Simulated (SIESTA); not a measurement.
**Ta: 7 runs along one coordinate**

System: Ta (1 atom in the cell).
Method: Kohn-Sham DFT of a periodic cell, PBEsol, PseudoDojo 0.4 standard, converted to PSML, no spin polarisation (SIESTA 5.4.2).

The 7 runs differ only in the geometry, by an even scaling of the cell at fixed fractional positions. The structure derives from an entry of the Crystallography Open Database.

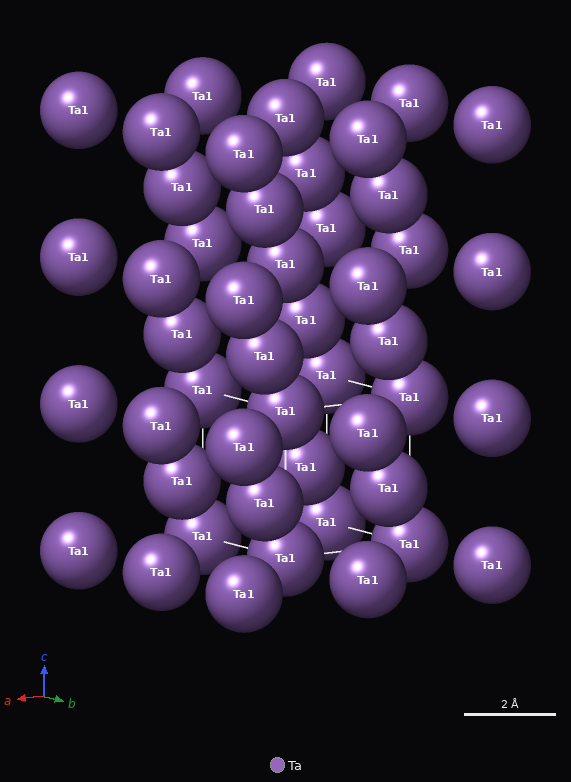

Figure 1. The structure of run 4 (spheres-only view of the cell 2 times as large as that of the calculation, set on its symmetry axes, repeated 2 × 2 × 3, seen at an oblique angle; atoms are numbered from 1 in the order of the input). An atom can appear more than once, as a periodic image.

### Input of run 4
```
SystemName                      Ta
SystemLabel                     Ta
NumberOfSpecies                 1
NumberOfAtoms                   1
%block ChemicalSpeciesLabel
  1  73 Ta
%endblock ChemicalSpeciesLabel

LatticeConstant                 1.0 Ang
%block LatticeVectors
    -1.6512800000     1.6512800000     1.6512800000
     1.6512800000    -1.6512800000     1.6512800000
     1.6512800000     1.6512800000    -1.6512800000
%endblock LatticeVectors
AtomicCoordinatesFormat         Fractional
%block AtomicCoordinatesAndAtomicSpecies
     0.0000000000     0.0000000000     0.0000000000  1  Ta
%endblock AtomicCoordinatesAndAtomicSpecies

%block kgrid.MonkhorstPack
   11   0   0  0.0
    0  11   0  0.0
    0   0  11  0.0
%endblock kgrid.MonkhorstPack
XC.Functional                   GGA
XC.Authors                      PBEsol
PAO.BasisSize                   DZP
PAO.EnergyShift                 0.003 Ry
Mesh.Cutoff                     800 Ry
OccupationFunction              FD
ElectronicTemperature           0.05 eV
MaxSCFIterations                120
SCF.MustConverge                false
SCF.Mixer.Method                Pulay
SCF.Mixer.Weight                0.25
SCF.Mixer.History               8
SCF.DM.Tolerance                5.0e-05
SCF.H.Tolerance                 1.0e-03 eV
WriteForces                     true
Charge.Mulliken                 end
%block PAO.Basis
  Ta 5
  n=5 0 2
    3.138 0.000
  n=6 0 2
    7.687 0.000
  n=5 1 2
    3.782 0.000
  n=6 1 1
    7.687
  n=5 2 2
    7.138 0.000
%endblock PAO.Basis
```

Command:
```bash
siesta Ta.fdf > Ta.out 2>&1
```

Run 2 differs from it as follows:
```diff
-    -1.6512800000     1.6512800000     1.6512800000
-     1.6512800000    -1.6512800000     1.6512800000
-     1.6512800000     1.6512800000    -1.6512800000
+    -1.6289626696     1.6289626696     1.6289626696
+     1.6289626696    -1.6289626696     1.6289626696
+     1.6289626696     1.6289626696    -1.6289626696
```

### Results, with one run withheld

| run | volume per atom (Å³) | free energy per atom, from the lowest run given (meV) | pressure (GPa) |
| --- | --- | --- | --- |
| 1 | 16.930 | 24.22 | 10.75 |
| 2 | 17.290 | ? | ? |
| 3 | 17.650 | 0.00 | 0.45 |
| 4 | 18.010 | 3.92 | −3.87 |
| 5 | 18.371 | 17.00 | −7.70 |
| 6 | 18.731 | 38.51 | −11.27 |
| 7 | 19.091 | 67.29 | −14.25 |

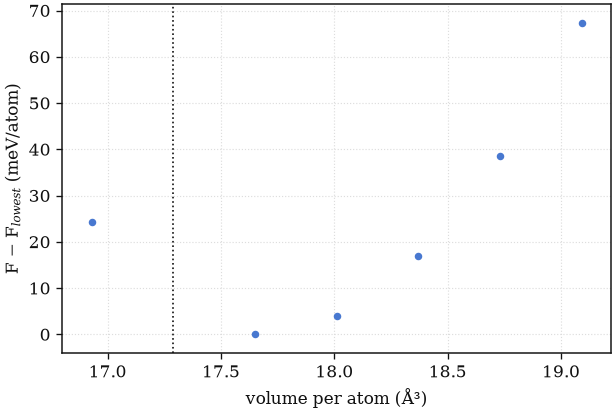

Figure 2. Free energy per atom of the runs given; the dotted line marks run 2.

Fit the runs given and predict run 2.

A cubic polynomial in V^(−2/3) (the Birch–Murnaghan form), fitted to the 6 runs given, misses them by at most 0.06 meV per atom. With x = V^(−2/3) − 0.14502 Å⁻², it reads F = 6.5761 − 5788.7 x + 1.2605e+06 x² + 1.4131e+06 x³ (meV per atom). At run 2 it gives 6.38 meV per atom, and the run itself gives 6.27. The slope of the fit gives a pressure −dF/dV of 5.30 GPa there, and the run prints 5.31 GPa. The fit has its minimum at 17.687 Å³ per atom, where V d²F/dV² gives 222 GPa: the bulk modulus at this level, since symmetry fixes the shape and the positions.

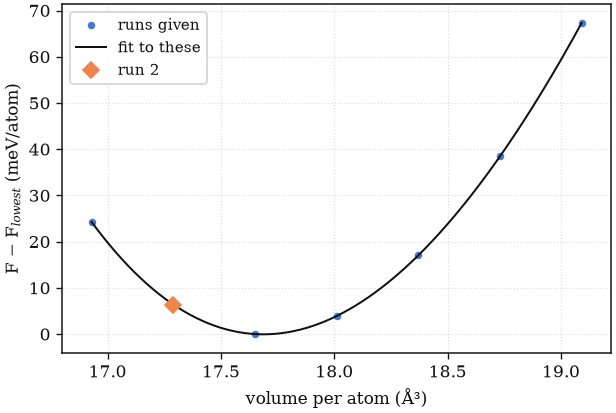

Figure 3. The fit and the withheld run.

### Some lines of the output (run 2)
```
[...]
outcell: Cell volume (Ang**3)        :     17.2899
stepf: Fermi-Dirac step function
siesta: Etot    =     -1770.349420
siesta: FreeEng =     -1770.357824
        iscf     Eharris(eV)        E_KS(eV)     FreeEng(eV)     dDmax    Ef(eV) dHmax(eV)
siesta: E_KS(eV) =            -1770.6720
siesta: E_KS - E_eggbox =     -1770.6720
siesta: Etot    =     -1770.672002
siesta: FreeEng =     -1770.678801
siesta:         Fermi =      -5.130693
siesta: Cell volume =         17.289936 Ang**3
    Orbital volume contribution        =           1.260308 eV
```

Notes: Points of doubt noted for this run: mulliken charges of long orbitals. Spin–orbit coupling is left out, which matters for Ta. With a small basis of atomic orbitals these values can differ much from converged plane-wave results.

Time and hardware: 7 timed runs behind this (PBEsol single point) took 53 to 78 s of wall time each (median 56 s), on one thread of Arm Neoverse N1. Launch command of the longest: `siesta < Ta.fdf > Ta.out 2>&1`. The hosts were shared with other jobs, which can slow a run.
